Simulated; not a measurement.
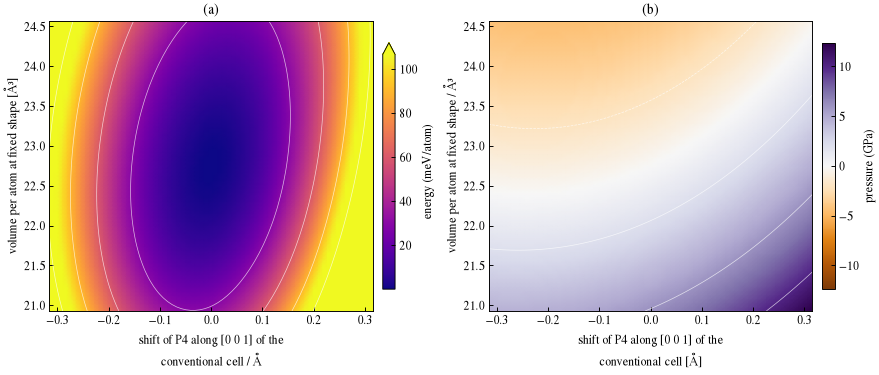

CaCd2P2 (P-3m1, No. 164; 5 atoms in the cell). The energy is mapped over a free internal coordinate and the cell. Coordinates scanned: (1) shift of P4 along [0 0 1] of the conventional cell, Cartesian (0 0 1), its symmetry partners moved as symmetry demands (measured in the relaxed cell); (2) volume per atom at fixed shape. Nothing is relaxed (all other coordinates fixed). The grid has 7 × 7 points. Points are written as (first, second). Energies: meV/atom, counted from the lowest grid point. All numbers below come from an electronic-structure code, DFT PBE, scalar-relativistic, plane waves, PAW. Settings: cutoff 420 eV, k-mesh 9×9×4 in the order of the run's cell vectors, gaussian smearing 0.05 eV, no spin polarisation.

Panel (a) is the energy and panel (b) the computed pressure on the same grid.

The picture shows a smooth colour map with a few white contour lines, one colour for all values above the top of the scale. Between grid points the surface is interpolated.

> How does the pressure vary over the map, and what is it at the lowest grid point?

It runs from −4.5 GPa at (−0.211 Å, 24.57 Å³) to 12.4 GPa at (0.316 Å, 20.93 Å³). At the lowest grid point, (0.000 Å, 22.75 Å³), it is 0.0 GPa. The pressure is minus the slope of the energy with volume, so it vanishes at the true minimum, which need not be a grid point.

```
second ↓, first →  −0.316  −0.211  −0.105  0.000  0.105  0.211  0.316
            24.57    −4.3    −4.5    −4.4   −3.9   −3.2   −2.0   −0.3
            23.96    −3.3    −3.5    −3.3   −2.8   −1.9   −0.6    1.1
            23.36    −2.2    −2.3    −2.1   −1.5   −0.5    0.9    2.8
            22.75    −0.8    −0.9    −0.6    0.0    1.1    2.6    4.7
            22.14     0.7     0.7     1.0    1.7    2.9    4.6    6.9
            21.54     2.5     2.5     2.9    3.8    5.1    7.0    9.5
            20.93     4.6     4.7     5.2    6.1    7.6    9.6   12.4
```

Timing: the run behind this (5 atoms in its input) took 17 min on one thread of Arm Neoverse N1. Launch command: `dft run input.yaml --threads 1 --pin off --max-ram 2048MiB --backend cpu --events-out ev --progress --plain --runs-dir out`. The host was shared, and the program was a development build.
